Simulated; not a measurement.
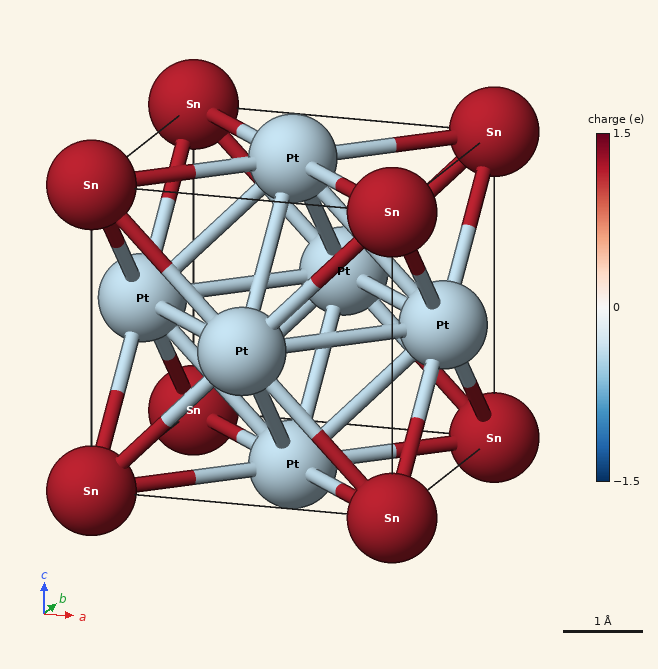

The image is a ball-and-stick drawing of a crystal, viewed slightly off an axis. Atoms at the boundary of the simulation cell (the box) are drawn once for each face, edge or corner they touch. The atoms of this SnPt3 cell are coloured by their Bader charge.

Level of theory and settings: DFT, PAW plane waves, PBE, spin-orbit, E_cut = 420 eV, k-points on an 8×8×8 grid, Fermi-Dirac smearing of 0.1 eV, no moments seeded, so the run stays non-magnetic, spinor wavefunctions.

What charges do the elements carry?

Answer. Most positive: Sn; most negative: Pt. Charges: about Sn +1.2 e; Pt -0.4 e.

The model is a structure as deposited in the Crystallography Open Database, scaled to 104.9 % of the listed volume; its atoms and cell weren't optimised. It went into a calculation with the program.

The run behind this (4 atoms in its input) took 61 s of wall time on 2 threads (processor not recorded). The program was a development build.
